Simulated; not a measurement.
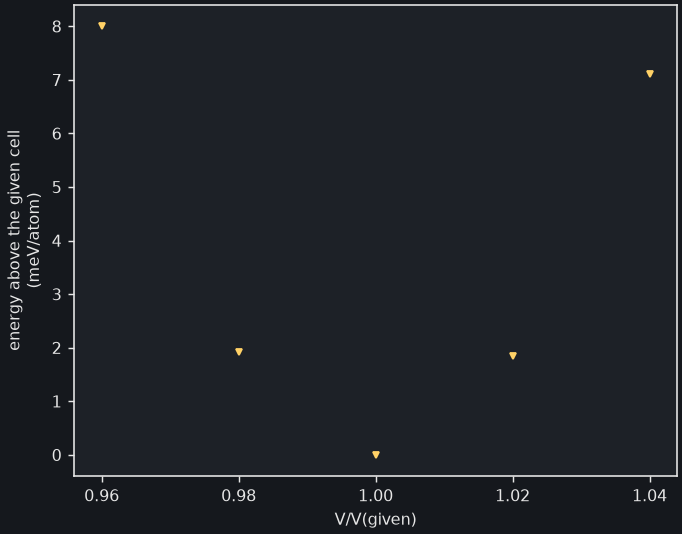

The figure shows the energy above the given cell against V/V(given) for YHSe, space group P-6m2 (No. 187).

Starting cell:
```cif
data_structure
_symmetry_space_group_name_H-M 'P 1'
_symmetry_Int_Tables_number 1
_cell_length_a 3.7630
_cell_length_b 3.7630
_cell_length_c 3.8169
_cell_angle_alpha 90.000
_cell_angle_beta 90.000
_cell_angle_gamma 120.000
_cell_volume 46.81
loop_
_atom_site_label
_atom_site_type_symbol
_atom_site_fract_x
_atom_site_fract_y
_atom_site_fract_z
_atom_site_occupancy
H1 H 0.33333 0.66667 0.00000 1
Se1 Se 0.66667 0.33333 0.50000 1
Y1 Y 0.00000 0.00000 0.00000 1
```

How it was computed, with an electronic-structure code: plane-wave density functional theory, PAW datasets, Gaussian smearing 0.05 eV: equation of state, the given zero-pressure cell scaled in volume with shape and atoms relaxed (as far as symmetry leaves them free). Level: LDA, no spin polarisation. The state reached is without moments.

- exact exchange fraction: 0
- fraction rule: fixed
- exchange screening: 0 1/Å
- wave cutoff: 420 eV
- k mesh: 8×8×6

V(given) is 15.60 Å³/atom.

From this curve and the settings, what does the calculation give for the pressure at the same points?

The pressure falls from 4.28 GPa at V/V(given) 0.96 to −3.51 GPa at 1.04, and changes sign near 1.00.

```json
{"V/V(given)": "0.96", "pressure (GPa)": "4.28"}
{"V/V(given)": "0.98", "pressure (GPa)": "2.02"}
{"V/V(given)": "1.00", "pressure (GPa)": "-0.02"}
{"V/V(given)": "1.02", "pressure (GPa)": "-1.85"}
{"V/V(given)": "1.04", "pressure (GPa)": "-3.51"}
```

Run times: 5 of the runs behind this (LDA fixed-volume relaxation; inputs of 3 atoms) needed 2 to 3.7 s of wall time each (median 2.1 s), on 4 threads of Arm Neoverse V2. Launch command: `dft run input.yaml --threads 4 --pin off --max-ram 8192MiB --backend cpu --events-out ev --progress --plain --runs-dir out`. The hosts were shared with other jobs. The program was a development build.
